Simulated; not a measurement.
GdTaO$_{4}$: band-structure calculation (part 2 of 2)

The same run, continued: GdTaO$_{4}$ (P2/c, 12 atoms in the cell); DFT r2SCAN, scalar-relativistic, plane waves, PAW, spin-polarised; cutoff 500 eV, 4×4×4 k-mesh, Gaussian smearing of 0.05 eV, collinear spins. The structure derives from an entry of the Crystallography Open Database.

Geometry of the input (Å; fractional positions):
```
5.1324  0.0000  0.6017
0.0000  5.5162  0.0000
-0.0004  0.0000  5.3562
Gd 0.5000  0.2342  0.2500
Gd 0.5000  0.7658  0.7500
Ta -0.0000  0.6912  0.2500
Ta -0.0000  0.3088  0.7500
O  0.2287  0.5630  0.4922
O  0.7713  0.5630  0.0078
O  0.7713  0.4370  0.5078
O  0.2287  0.4370  0.9922
O  0.2466  0.9122  0.1041
O  0.7534  0.9122  0.3959
O  0.7534  0.0878  0.8959
O  0.2466  0.0878  0.6041
```

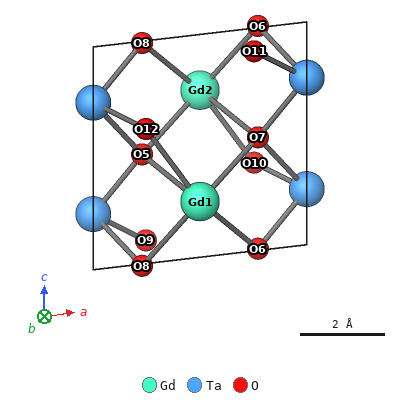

The structure as given in the input (ball-and-stick view of the cell of the calculation, along the b axis; atoms are numbered from 1 in the order of the input).

**Log, continued**
```
--- Forces (eV/Å), atoms counted from 1 ---
  atom   1  Gd     0.00000000     0.00050431     0.00000000
  atom   2  Gd    -0.00000000    -0.00050431    -0.00000000
  atom   3  Ta    -0.00000000     0.00399179    -0.00000000
  atom   4  Ta     0.00000000    -0.00399179     0.00000000
  atom   5  O      0.00083823     0.00003066     0.00087660
  atom   6  O     -0.00083823     0.00003066    -0.00087660
  atom   7  O     -0.00083823    -0.00003066    -0.00087660
  atom   8  O      0.00083823    -0.00003066     0.00087660
  atom   9  O     -0.00196637    -0.00074196     0.00038031
  atom  10  O      0.00196637    -0.00074196    -0.00038031
  atom  11  O      0.00196637     0.00074196    -0.00038031
  atom  12  O     -0.00196637     0.00074196     0.00038031
  max |Σ_I F_I| component: 8.67e-19 eV/Å
--- Stress (GPa, compression-positive) ---
       -0.099133       0.000000      -0.003512
        0.000000      -0.093892       0.000000
       -0.003502       0.000000      -0.080742
  P = ⅓ Tr σ = -0.0913 GPa (-0.913 kbar)
--- Band table (eV; the first three rows and the last of 60) ---
  k-point 0 ↑: bands = ["-58.6360", "-58.6295", "-33.5235", "-33.4972", "-24.6792", "-24.6466", "-24.5955", "-24.5503", "-24.5227", "-24.4980", "-10.8837", "-10.8483", "-10.8119", "-10.3709", "-10.2942", "-10.2224", "-8.3951", "-7.3375", "-7.2121", "-7.0726", "-6.7033", "-6.3671", "-6.1461", "-6.0619", "5.1386", "5.3370", "5.5463", "5.6744", "5.8527", "5.9135", "7.1205", "7.1628", "7.2207", "7.4005", "7.5407", "7.6569", "7.7630", "7.8919", "7.9404", "7.9516", "7.9897", "8.0025", "8.0722", "8.0964", "8.1011", "8.1286", "8.1696", "8.3273", "8.3702", "8.3931", "8.5391", "8.5549", "8.7025", "8.7239", "8.7912", "9.1487", "9.4949", "9.6601", "9.7439", "9.9980", "10.1033", "10.1608", "15.1240", "15.1412", "15.3839", "15.6230", "15.9082", "16.1834", "16.3014", "16.9590", "17.4869", "17.5953", "17.9825", "18.2650", "18.3313", "18.4410", "19.1459", "19.1967", "19.6626", "20.3718", "20.5520", "20.9860", "21.3151", "23.3267", "23.5246", "23.5865", "23.7988", "25.3314", "25.5063", "25.8415", "25.8552", "25.9105", "26.2273", "26.5720", "27.0911", "27.3685", "27.6651", "27.8115", "28.6243", "28.8888", "29.1836"]
  k-point 1 ↑: bands = ["-58.6350", "-58.6305", "-33.5196", "-33.5010", "-24.6742", "-24.6515", "-24.5880", "-24.5559", "-24.5200", "-24.5021", "-10.8497", "-10.8182", "-10.7212", "-10.4725", "-10.4461", "-10.3025", "-8.0644", "-7.2901", "-7.1807", "-7.1138", "-6.6053", "-6.3580", "-6.3279", "-6.1950", "5.3722", "5.3819", "5.6173", "5.7971", "6.0819", "6.4010", "6.6066", "6.8455", "6.9182", "7.3620", "7.4124", "7.5453", "7.7433", "7.7889", "7.9393", "7.9527", "8.0194", "8.0748", "8.0929", "8.1295", "8.1741", "8.1896", "8.2167", "8.2305", "8.3383", "8.5030", "8.5547", "8.6201", "8.7314", "8.8461", "8.9024", "8.9892", "9.3565", "9.6509", "9.6583", "9.9175", "10.0073", "10.0475", "15.1799", "15.2953", "15.3989", "15.6498", "15.9120", "16.2218", "16.5313", "16.8705", "17.6181", "17.7471", "17.8005", "18.1731", "18.4409", "18.5853", "18.8839", "19.3485", "19.7243", "20.1742", "20.6548", "20.8701", "21.1620", "21.7997", "23.8415", "24.1641", "24.3099", "24.9527", "25.1923", "25.7400", "25.9134", "26.2747", "26.5462", "26.8255", "26.9124", "27.0871", "27.8473", "28.1036", "28.7428", "28.7935", "29.6086"]
  k-point 2 ↑: bands = ["-58.6327", "-58.6327", "-33.5104", "-33.5104", "-24.6628", "-24.6628", "-24.5711", "-24.5711", "-24.5118", "-24.5118", "-10.7599", "-10.7599", "-10.6149", "-10.6149", "-10.5098", "-10.5098", "-7.4857", "-7.4857", "-7.1148", "-7.1148", "-6.5622", "-6.5622", "-6.3342", "-6.3342", "5.7088", "5.7088", "5.8085", "5.8085", "6.1580", "6.1580", "6.7558", "6.7558", "6.9069", "6.9069", "7.3887", "7.3887", "7.6750", "7.6750", "7.8510", "7.8510", "8.1003", "8.1003", "8.1223", "8.1223", "8.1678", "8.1678", "8.2429", "8.2429", "8.4806", "8.4806", "8.5514", "8.5514", "8.6977", "8.6977", "9.1678", "9.1678", "9.4311", "9.4311", "9.6863", "9.6863", "9.9302", "9.9302", "15.2692", "15.2692", "15.5896", "15.5896", "16.3136", "16.3136", "16.4734", "16.4734", "17.7487", "17.7487", "17.9615", "17.9615", "18.7339", "18.7339", "19.4527", "19.4527", "19.6158", "19.6158", "20.5983", "20.5983", "20.9073", "20.9073", "24.1749", "24.1749", "24.9720", "24.9720", "25.3501", "25.3501", "26.1610", "26.1610", "26.6276", "26.6276", "26.8030", "26.8030", "28.2639", "28.2639", "28.8724", "28.8724", "30.3666"]
  k-point 29 ↓: bands = ["-58.6317", "-58.6317", "-29.8824", "-29.8824", "-24.6685", "-24.6685", "-24.5685", "-24.5685", "-24.5056", "-24.5056", "-9.1482", "-9.1482", "-8.6734", "-8.6734", "-7.9447", "-7.9447", "-7.4925", "-7.4925", "-7.3196", "-7.3196", "-5.9534", "-5.9534", "-5.2948", "-5.2948", "5.9173", "5.9173", "6.2958", "6.2958", "6.6146", "6.6146", "6.6431", "6.6431", "7.0844", "7.0844", "7.7819", "7.7819", "8.1209", "8.1209", "8.2826", "8.2826", "8.8603", "8.8603", "9.1198", "9.1198", "9.5165", "9.5165", "9.6835", "9.6835", "14.7078", "14.7078", "15.0213", "15.0213", "15.1913", "15.1913", "15.2728", "15.2728", "15.3415", "15.3415", "15.3988", "15.3988", "15.4505", "15.4505", "15.5836", "15.5836", "15.7050", "15.7050", "16.6637", "16.6637", "17.2407", "17.2407", "17.8924", "17.8924", "18.9408", "18.9408", "19.8013", "19.8013", "20.6468", "20.6468", "20.7227", "20.7227", "21.2546", "21.2546", "21.8771", "21.8771", "22.1162", "22.1162", "23.7542", "23.7542", "24.6231", "24.6231", "27.8516", "27.8516", "28.4744", "28.4744", "29.2623", "29.2623", "29.7330", "29.7330", "30.0364", "30.0364", "31.6372"]
--- Löwdin populations: 12 sites ---
  site symbol       q [e]    m [muB]
     0     Gd     16.8699     6.9926
     1     Gd     16.8699     6.9926
     2     Ta     11.1986     0.0024
     3     Ta     11.1986     0.0024
     4      O      6.7253    -0.0000
     5      O      6.7253    -0.0000
     6      O      6.7253    -0.0000
     7      O      6.7253    -0.0000
     8      O      6.6463    -0.0001
     9      O      6.6463    -0.0001
    10      O      6.6463    -0.0001
    11      O      6.6463    -0.0001
  spilling = 0.003423 (of n_electrons = 110.000000)
--- Occupation matrices: 2 shells (Löwdin-built; ε = 2.00e-2, provisional) ---
  Gd0 f_4F: site group C2 (2)
  Gd0 f_4F up     Tr n = 6.9947  λ = 0.999 0.999 0.999 0.999 0.999 0.999 1.000  [7× z3 0.14 B(0.57)]
  Gd0 f_4F dn     Tr n = 0.0888  λ = 0.007 0.007 0.009 0.010 0.013 0.016 0.025  [7× z3 0.14 B(0.57)]
  Gd1 f_4F: site group C2 (2)
  Gd1 f_4F up     Tr n = 6.9947  λ = 0.999 0.999 0.999 0.999 0.999 0.999 1.000  [7× z3 0.14 B(0.57)]
  Gd1 f_4F dn     Tr n = 0.0888  λ = 0.007 0.007 0.009 0.010 0.013 0.016 0.025  [7× z3 0.14 B(0.57)]
  Tr n, λ and their labels are of the run-group-symmetrised matrices; stabiliser: 4 of 8 elements of G0×{1,Θ} (closed), max defect 5.9e-15 at τ = 4.2e-3
```

**File populations.tsv**
```
# site	symbol	l	j	q_up	q_dn
# orbitals = lowdin
# n_electrons = 110.000000
# spilling = 0.003423
# projection_atom_Gd: [Kr 4d10] 4f7 5s2 5p6 5d1 6s2
0	Gd	0_5S	-	0.986382	0.988154
0	Gd	0_6S	-	0.172161	0.160602
0	Gd	1_5P	-	2.989708	2.986311
0	Gd	2_5D	-	0.788335	0.714789
0	Gd	3_4F	-	6.994678	0.088821
1	Gd	0_5S	-	0.986382	0.988154
1	Gd	0_6S	-	0.172161	0.160602
1	Gd	1_5P	-	2.989708	2.986311
1	Gd	2_5D	-	0.788335	0.714789
1	Gd	3_4F	-	6.994678	0.088821
2	Ta	0_5S	-	0.978955	0.978949
2	Ta	0_6S	-	0.219867	0.219253
2	Ta	1_5P	-	2.987006	2.987045
2	Ta	2_5D	-	1.414635	1.412850
3	Ta	0_5S	-	0.978955	0.978949
3	Ta	0_6S	-	0.219867	0.219253
3	Ta	1_5P	-	2.987006	2.987045
3	Ta	2_5D	-	1.414635	1.412850
4	O	0_2S	-	0.860553	0.860601
4	O	1_2P	-	2.502094	2.502051
5	O	0_2S	-	0.860553	0.860601
5	O	1_2P	-	2.502094	2.502051
6	O	0_2S	-	0.860553	0.860601
6	O	1_2P	-	2.502094	2.502051
7	O	0_2S	-	0.860553	0.860601
7	O	1_2P	-	2.502094	2.502051
8	O	0_2S	-	0.858431	0.858628
8	O	1_2P	-	2.464689	2.464581
9	O	0_2S	-	0.858431	0.858628
9	O	1_2P	-	2.464689	2.464581
10	O	0_2S	-	0.858431	0.858628
10	O	1_2P	-	2.464689	2.464581
11	O	0_2S	-	0.858431	0.858628
11	O	1_2P	-	2.464689	2.464581
```

**Summary**

- outcome: converged
- space group (tolerance 0.01 Å): P2/c (13)
- electrons treated: 110
- free energy: −43151.1205 eV
- Fermi energy: 12.434 eV
- gap on the k-point mesh: 4.55 eV
- gap on the band path: 4.55 eV
- net moment of the cell: 14.00 μB
- integrated absolute moment: 14.13 μB
- pressure: −0.09 GPa
- largest force (length of the vector): 0.004 eV/Å
- hardware: 4 threads of Intel Xeon @ 2.50GHz (Skylake/Cascade Lake), 32 GiB of memory available, shared host
- wall time: 89 s (CPU time 5.8 min)
- peak memory: 2.2 GiB

**Notes**

The program warns: no lower state was ruled out. Semilocal DFT without U tends to delocalise the f electrons of such compounds and to underestimate the gap. Spin–orbit coupling is left out, which matters for Ta.
